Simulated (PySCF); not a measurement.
**A series of single points on TlCl**

System: TlCl (Pm-3m, 2 atoms in the cell).
Method: Kohn-Sham DFT of a periodic cell in Gaussian orbitals, LDA, DZVP-MOLOPT-SR/GTH-PBE, no spin polarisation (PySCF 2.14.0).

The 7 runs differ only in the geometry, by an even scaling of the cell at fixed fractional positions. The structure derives from an entry of the Crystallography Open Database.

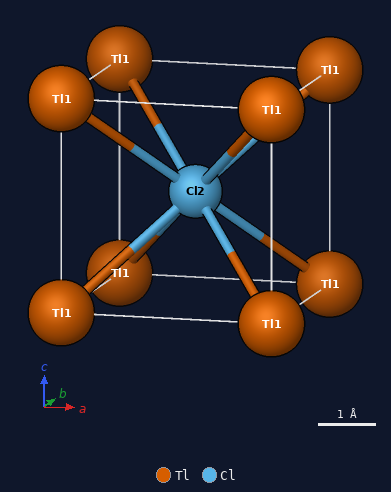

Figure 1. The structure of run 4 (ball-and-stick view of the cell of the calculation, seen slightly off an axis; atoms are numbered from 1 in the order of the input).

### The input of run 4
```python
import json
import numpy as np
from pyscf.pbc import gto, scf, dft, df
from pyscf.pbc.tools import pyscf_ase
from ase.io import read

atoms = read('TlCl.cif')
cell = pyscf_ase.cell_from_ase(atoms)
cell.basis = {'Cl': 'DZVP-MOLOPT-SR-GTH-q7', 'Tl': 'DZVP-MOLOPT-SR-GTH-q13'}
cell.pseudo = {'Cl': 'GTH-PBE-q7', 'Tl': 'GTH-PBE-q13'}
cell.ke_cutoff = 101  # hartree
cell.exp_to_discard = 0.02
cell.precision = 1e-08
cell.max_memory = 5880  # MB
cell.verbose = 4
cell.build()

res = {}
kpts = cell.make_kpts([3, 3, 3])
mf = dft.KRKS(cell, kpts, xc='LDA_X,LDA_C_PW')
mf = mf.multigrid_numint()
mf = mf.smearing(sigma=0.00183747, method='fermi')  # hartree
mf.conv_tol = 1e-07
mf.max_cycle = 60

atoms.calc = pyscf_ase.PySCF(method=mf)
print('ASE energy = %.8f eV' % atoms.get_potential_energy())
mf = atoms.calc.method_scan
res.update(converged=bool(mf.converged), e_tot=mf.e_tot, nelec=cell.nelectron, nao=cell.nao, mesh=list(map(int, cell.mesh)), a=cell.lattice_vectors().tolist(), coords=cell.atom_coords().tolist(),
           mo_energy=[np.real(x).tolist() for x in mf.mo_energy], mo_occ=[np.real(x).tolist() for x in mf.mo_occ])
res.update(e_free=mf.e_free, e_zero=mf.e_zero)
res.update(kpts=cell.get_scaled_kpts(kpts).tolist())
res['parts'] = {k: float(np.real(v)) for k, v in mf.scf_summary.items() if np.isscalar(v)}
json.dump(res, open('results.json', 'w'))
if not mf.converged:
    raise SystemExit('SCF not converged')

print('levels (eV)')
for i, kp in enumerate(res['kpts'][:40]):
    print('k %7.4f %7.4f %7.4f  ' % tuple(kp), ' '.join('%.3f' % (x * 27.211386) for x in res['mo_energy'][i][:15]))

# Mulliken populations
dm, s = np.asarray(mf.make_rdm1()), np.asarray(mf.get_ovlp())
sites = cell.aoslice_by_atom()[:, 2:]
tot = np.einsum('kij,kji->i', dm, s).real / len(kpts)
res['mulliken'] = [cell.atom_charge(i) - tot[a0:a1].sum() for i, (a0, a1) in enumerate(sites)]
print('Mulliken charges', np.round(res['mulliken'], 5))
res['done'] = True
json.dump(res, open('results.json', 'w'))
```

### File TlCl.cif of run 4
```
data_TlCl
_cell_length_a 3.83400000
_cell_length_b 3.83400000
_cell_length_c 3.83400000
_cell_angle_alpha 90.00000000
_cell_angle_beta 90.00000000
_cell_angle_gamma 90.00000000
_space_group_name_H-M_alt 'P1'
_space_group_name_Hall 'P 1'
_space_group_IT_number 1
loop_
_space_group_symop_operation_xyz
'x,y,z'
loop_
_atom_site_label
_atom_site_type_symbol
_atom_site_symmetry_multiplicity
_atom_site_Wyckoff_symbol
_atom_site_fract_x
_atom_site_fract_y
_atom_site_fract_z
_atom_site_occupancy
Tl1 Tl 1 a 0.0000000000 0.0000000000 0.0000000000 1
Cl1 Cl 1 a 0.5000000000 0.5000000000 0.5000000000 1
```

Command:
```bash
OMP_NUM_THREADS=4 python -u run.py > log
```

Run 6 has the same physical settings and fractional positions; its lattice vectors (Å) are:
```
   3.884453    0.000000    0.000000
   0.000000    3.884453    0.000000
   0.000000    0.000000    3.884453
```

### Results, with one run withheld

| run | volume per atom (Å³) | free energy per atom, from the lowest run given (meV) | gap on the mesh (eV) |
| --- | --- | --- | --- |
| 1 | 26.488 | 0.00 | 3.88 |
| 2 | 27.052 | 4.95 | 3.85 |
| 3 | 27.615 | 11.94 | 3.81 |
| 4 | 28.179 | 20.72 | 3.78 |
| 5 | 28.743 | 31.06 | 3.75 |
| 6 | 29.306 | ? | ? |
| 7 | 29.870 | 55.62 | 3.69 |

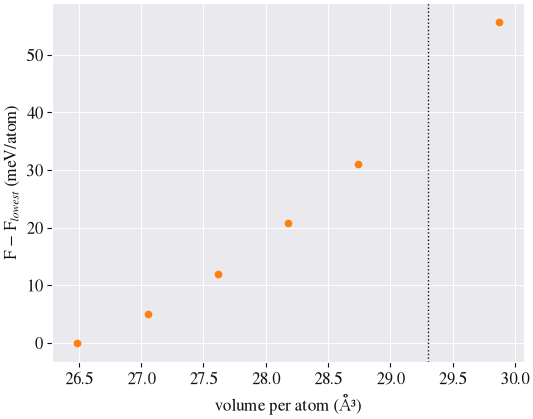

Figure 2. Free energy per atom of the runs given; the dotted line marks run 6.

Estimate the energy of run 6 from the others.

A cubic polynomial in V^(−2/3) (the Birch–Murnaghan form), fitted to the 6 runs given, misses them by under 0.01 meV per atom. With x = V^(−2/3) − 0.10857 Å⁻², it reads F = 17.008 − 6133.6 x + 4.5618e+05 x² + 2.3619e+06 x³ (meV per atom). At run 6 it gives 42.74 meV per atom, and the run itself gives 42.75. The fit has no minimum inside this range. The gap on the mesh goes, without turning, from 3.88 eV in run 1 to 3.69 eV in run 7; run 6 has 3.72 eV. These are gaps of this functional on this mesh, which can miss the band edges; they aren't the measured gap.

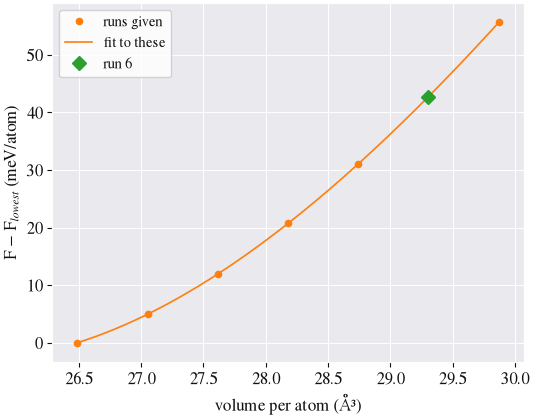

Figure 3. The fit and the withheld run.

### Output, shortened to warnings, some set-up lines, iterations and results (run 6)
```
[...]
cycle= 1 E= -64.7872906277952  delta_E= -0.101  |g|= 0.736  |ddm|= 7.24
cycle= 2 E= -64.7788426919264  delta_E= 0.00845  |g|= 1.03  |ddm|= 3.83
cycle= 3 E= -64.7946681823657  delta_E= -0.0158  |g|= 0.123  |ddm|= 2.09
cycle= 4 E= -64.7950210732811  delta_E= -0.000353  |g|= 0.0148  |ddm|= 0.349
cycle= 5 E= -64.7950244150905  delta_E= -3.34e-06  |g|= 0.000316  |ddm|= 0.0281
cycle= 6 E= -64.7950244165617  delta_E= -1.47e-09  |g|= 2.91e-06  |ddm|= 0.000639
    sigma = 0.00183747  Optimized mu = 0.225548614374  entropy = 3.3148664201e-14
nelec by numeric integration = 19.999999904274844
    Total E(T) = -64.7950244165614  Free energy = -64.7950244165614  E0 = -64.7950244165614
Extra cycle  E= -64.7950244165614  delta_E= 2.42e-13  |g|= 4.81e-06  |ddm|= 1.34e-05
converged SCF energy = -64.7950244165614
ASE energy = -1763.16242157 eV
levels (eV)
k  0.0000  0.0000  0.0000   -8.789 -4.900 -4.900 -4.669 -4.669 -4.669 0.110 3.337 3.337 3.337 12.250 12.250 12.250 12.873 12.873
k  0.0000  0.0000  0.3333   -8.624 -4.890 -4.777 -4.728 -4.728 -4.663 -0.468 3.655 3.655 4.104 7.826 11.469 11.469 13.621 17.641
k  0.0000  0.0000  0.6667   -8.624 -4.890 -4.777 -4.728 -4.728 -4.663 -0.468 3.655 3.655 4.104 7.826 11.469 11.469 13.621 17.641
k  0.0000  0.3333  0.0000   -8.624 -4.890 -4.777 -4.728 -4.728 -4.663 -0.468 3.655 3.655 4.104 7.826 11.469 11.469 13.621 17.641
k  0.0000  0.3333  0.3333   -8.520 -4.829 -4.720 -4.717 -4.712 -4.683 0.120 2.217 3.758 3.767 8.484 9.705 12.110 14.548 17.391
k  0.0000  0.3333  0.6667   -8.520 -4.829 -4.720 -4.717 -4.712 -4.683 0.120 2.217 3.758 3.767 8.484 9.705 12.110 14.548 17.391
k  0.0000  0.6667  0.0000   -8.624 -4.890 -4.777 -4.728 -4.728 -4.663 -0.468 3.655 3.655 4.104 7.826 11.469 11.469 13.621 17.641
k  0.0000  0.6667  0.3333   -8.520 -4.829 -4.720 -4.717 -4.712 -4.683 0.120 2.217 3.758 3.767 8.484 9.705 12.110 14.548 17.391
k  0.0000  0.6667  0.6667   -8.520 -4.829 -4.720 -4.717 -4.712 -4.683 0.120 2.217 3.758 3.767 8.484 9.705 12.110 14.548 17.391
k  0.3333  0.0000  0.0000   -8.624 -4.890 -4.777 -4.728 -4.728 -4.663 -0.468 3.655 3.655 4.104 7.826 11.469 11.469 13.621 17.641
k  0.3333  0.0000  0.3333   -8.520 -4.829 -4.720 -4.717 -4.712 -4.683 0.120 2.217 3.758 3.767 8.484 9.705 12.110 14.548 17.391
k  0.3333  0.0000  0.6667   -8.520 -4.829 -4.720 -4.717 -4.712 -4.683 0.120 2.217 3.758 3.767 8.484 9.705 12.110 14.548 17.391
k  0.3333  0.3333  0.0000   -8.520 -4.829 -4.720 -4.717 -4.712 -4.683 0.120 2.217 3.758 3.767 8.484 9.705 12.110 14.548 17.391
k  0.3333  0.3333  0.3333   -8.408 -4.793 -4.793 -4.725 -4.676 -4.676 0.856 2.807 2.807 3.447 8.261 8.261 9.620 16.017 16.663
k  0.3333  0.3333  0.6667   -8.408 -4.793 -4.793 -4.725 -4.676 -4.676 0.856 2.807 2.807 3.447 8.261 8.261 9.620 16.017 16.663
k  0.3333  0.6667  0.0000   -8.520 -4.829 -4.720 -4.717 -4.712 -4.683 0.120 2.217 3.758 3.767 8.484 9.705 12.110 14.548 17.391
k  0.3333  0.6667  0.3333   -8.408 -4.793 -4.793 -4.725 -4.676 -4.676 0.856 2.807 2.807 3.447 8.261 8.261 9.620 16.017 16.663
k  0.3333  0.6667  0.6667   -8.408 -4.793 -4.793 -4.725 -4.676 -4.676 0.856 2.807 2.807 3.447 8.261 8.261 9.620 16.017 16.663
[...]
```

Notes: Spin–orbit coupling is left out, which matters for Tl.

Cost: 7 timed runs behind this (inputs of 2 atoms) needed 21 to 30 s of wall time each (median 24 s), on 4 threads of Intel Xeon at 2.5 GHz (Skylake/Cascade Lake). The hosts were shared with other jobs, which can slow a run.
